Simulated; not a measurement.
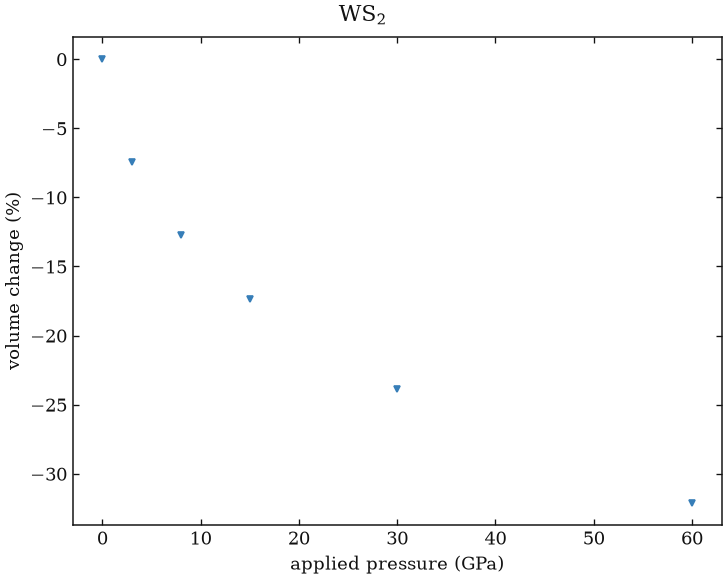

The figure shows the volume change against applied pressure for WS₂, space group P6_3/mmc (No. 194).

The given structure:
```
CELL_PARAMETERS angstrom
3.14610 0.00000 0.00000
-1.57300 2.72460 0.00000
0.00000 0.00000 12.70460
ATOMIC_POSITIONS crystal
W 0.33333 0.66667 0.25000
W 0.66667 0.33333 0.75000
S 0.33333 0.66667 0.62660
S 0.66667 0.33333 0.12660
S 0.33333 0.66667 0.87340
S 0.66667 0.33333 0.37340
```

How it was computed, with an electronic-structure code: volume, enthalpy and cell of a crystal along a series of hydrostatic pressures at zero temperature, keeping its symmetry; changes are against the given cell; the k mesh follows the cell and the gap; plane waves with PAW datasets, Γ-centred k mesh; energies extrapolated to zero smearing. Level: PBEsol, no spin polarisation.

wave cutoff 420 eV; occupations Gaussian; k mesh at zero pressure 12×12×2; smearing width at zero pressure 0.02 eV.

From this curve and the settings, what does the calculation give for the change of a, change of c and enthalpy change at the same points?

The change of a falls from 0.00 % at applied pressure 0 GPa to −8.97 % at 60 GPa. The change of c falls from 0.00 % at applied pressure 0 GPa to −18.04 % at 60 GPa. The enthalpy change rises from 0.00 eV/atom at applied pressure 0 GPa to 5.29 eV/atom at 60 GPa.

| applied pressure (GPa) | change of a (%) | change of c (%) | enthalpy change (eV/atom) |
| --- | --- | --- | --- |
| 0 | 0.00 | 0.00 | 0.00 |
| 3 | −0.75 | −6.02 | 0.32 |
| 8 | −1.84 | −9.45 | 0.83 |
| 15 | −3.16 | −11.89 | 1.50 |
| 30 | −5.45 | −14.82 | 2.85 |
| 60 | −8.97 | −18.04 | 5.29 |

Note: a crossing between the sampled k points may be missed; narrow smearing for a metal; odd k mesh can miss points on the zone edge.

Run times: 6 timed runs behind this (inputs of 6 atoms) took 33 to 72 s of wall time each (median 56 s), on one thread of AMD EPYC 7R43 (Zen 3), where recorded. Of these: PBEsol cell relaxation, 38 s. Some hosts were shared with other jobs. The program was a development build.
